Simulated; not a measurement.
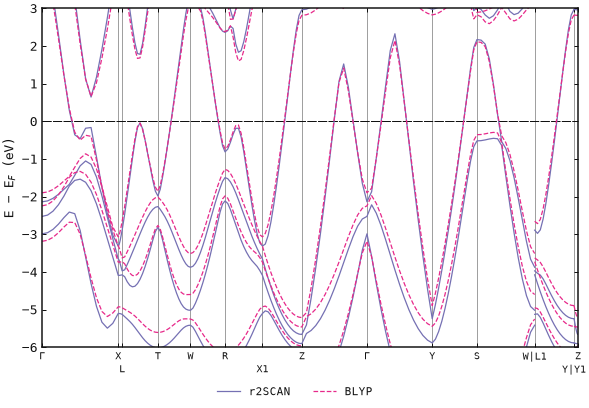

Band structures of GaAs, space group Imm2, 2 atoms in the primitive cell (a = 3.91 Å, b = 3.91 Å, c = 3.91 Å, α = 101.29°, β = 95.33°, γ = 135.34°), by two methods on the same cell. Each is counted from its own Fermi level.

How do the methods compare?

Answer. Both give a metal. Levels within 1 eV of the Fermi level in either run differ by 0.08 eV on average and by 0.23 eV at most (between Γ and X). Filled levels 1 to 5 eV under it lie 0.25 eV deeper on average in r2SCAN than in BLYP.

Settings. r2SCAN: built-in PAW, no spin polarisation, no spin-orbit coupling, 10×10×10 k mesh, 500 eV cutoff, Fermi-Dirac smearing of 0.05 eV. BLYP: built-in PAW, no spin polarisation, no spin-orbit coupling, 10×10×10 k mesh, 420 eV cutoff, Fermi-Dirac smearing of 0.05 eV.

In reduced coordinates of the cell that was run, X is (0.33, 0.33, −0.33), L is (0.301, 0.358, −0.301), T is (0, 0.5, 0), W is (0.25, 0.25, 0.25), R is (0.5, 0, 0), X1 is (0.67, −0.33, 0.33), Z is (0.5, −0.5, 0.5), Y is (−0.472, 0.472, 0.472), S is (0, 0, 0.5), L1 is (−0.301, 0.642, 0.301) and Y1 is (0.472, −0.472, 0.528). The cell is at 6 GPa in BLYP and −3 GPa in r2SCAN. Spin-orbit coupling is left out, which matters for As. The PAW data sets were made with another functional. The usual form of GaAs is zincblende.

Wall time of the runs with 2 atoms in the input: BLYP band structure, 5.6 s; r2SCAN band structure, 11 s. They ran on 2 threads of Intel Xeon 6975P-C (Granite Rapids). Launch command: `dft run input.yaml --threads 2 --pin off --max-ram 5632MiB --backend cpu --events-out ev --progress --plain --runs-dir out`. The times give a sense of scale, and aren't a controlled comparison. The hosts were shared with other jobs. The program was a development build.
